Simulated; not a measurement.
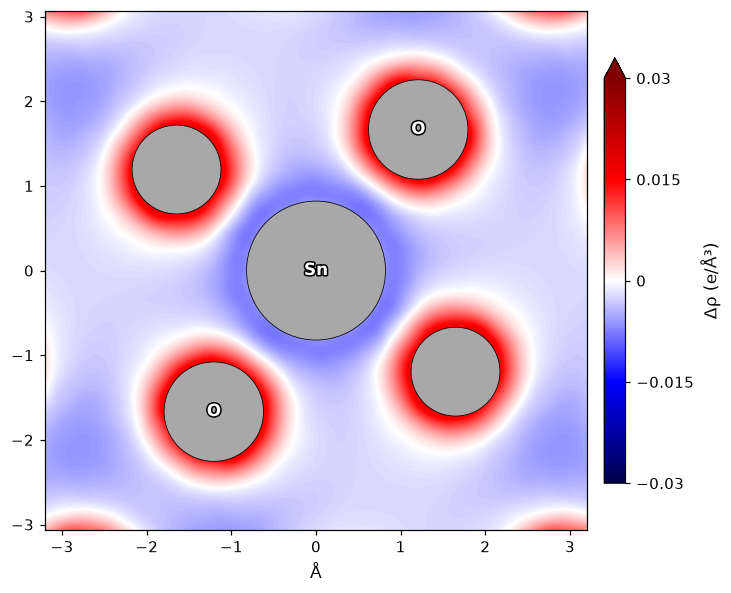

SnO₂. Difference of the valence pseudo-densities of two functionals at the same geometry, on the (111) plane of the calculation cell: one of PBEsol and REVPBE less the other.

Space group P4₂/mnm.

Both computed with an electronic-structure code (plane waves, PAW), on the same k-point mesh. Grey discs cover the atomic cores.

```yaml
crystal:
  lattice:
    - [4.73800, 0.00000, 0.00000]
    - [0.00000, 4.73800, 0.00000]
    - [0.00000, 0.00000, 3.18650]
  atoms:
    - { symbol: Sn, position: [0.50000, 0.50000, 0.50000] }
    - { symbol: Sn, position: [0.00000, 0.00000, 0.00000] }
    - { symbol: O, position: [0.80710, 0.19290, 0.50000] }
    - { symbol: O, position: [0.69290, 0.69290, 0.00000] }
    - { symbol: O, position: [0.19290, 0.80710, 0.50000] }
    - { symbol: O, position: [0.30710, 0.30710, 0.00000] }
```

**Which was subtracted from which, and what does the map show?**

It is REVPBE less PBEsol. Against PBEsol, REVPBE gives less density around Sn (−0.007 e/Å³ on average at 1.0 Å from the nucleus), more density around O (+0.008 e/Å³ on average at 0.7 Å from the nucleus) and a change of −0.007 e/Å³ at the midpoint of Sn–O.

Wall times with 6 atoms in the input: PBEsol band structure, 2.9 s; revPBE band structure, 3.8 s. They ran on 2 threads of AMD EPYC 9R45 (Zen 5). The times give a sense of scale, and aren't a controlled comparison. The hosts were shared with other jobs. The program was a development build.
